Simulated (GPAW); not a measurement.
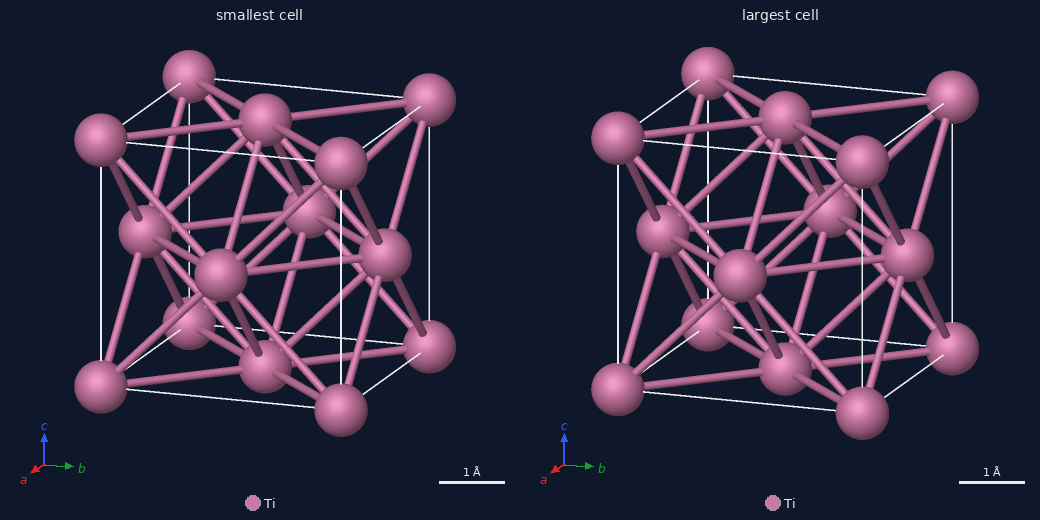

Ti, face-centred cubic (Cu type), space group Fm-3m (No. 225), relaxed (cell and atoms, zero pressure) with five choices of dispersion term on top of PBEsol; the smallest and the largest of the relaxed conventional cells are drawn to one scale (sticks follow a distance rule). The start was a structure as deposited in the Crystallography Open Database. This isn't the form of Ti at room conditions, which is hcp.

Alike in all runs: GPAW 26.7.0; functional PBEsol; potentials PAW data sets generated in the run's folder for this functional; cutoff 600 eV; k mesh 11 × 11 × 11 on the run's cell of 1 atom; occupations fermi-dirac, width 0.05 eV; no spin polarisation; no spin-orbit coupling. All runs are metallic.

```tsv
level	volume (Å³/atom)	a (Å)
D3	?	?
none	16.59	4.049
D3(BJ)	15.71	3.975
D3(BJ)-ATM	15.88	3.990
D4	16.43	4.035
```

**Fill in the row of D3.**

Volume 15.91 Å³/atom; a 3.992 Å. That is between D3(BJ)-ATM and D4 in volume.

**Order the levels by the relaxed volume, smallest first.**

D3(BJ) (15.71 Å³/atom), D3(BJ)-ATM (15.88 Å³/atom), D3 (15.91 Å³/atom), D4 (16.43 Å³/atom), none (16.59 Å³/atom). Rows within a few tenths of a per cent can't be told apart.

Caveat: later steps reuse the first step's grids; pairwise dispersion terms can overbind metals strongly.

Run times: 5 timed runs behind this needed 22 to 26 s of wall time each (median 23 s), on one thread of Arm Neoverse V2. For example: PBEsol+D3 cell relaxation, 22 s; PBEsol+D3(BJ) cell relaxation, 23 s; PBEsol cell relaxation, 23 s; PBEsol+D4 cell relaxation, 26 s. Each time covers all that its run computed. The hosts were shared with other jobs.
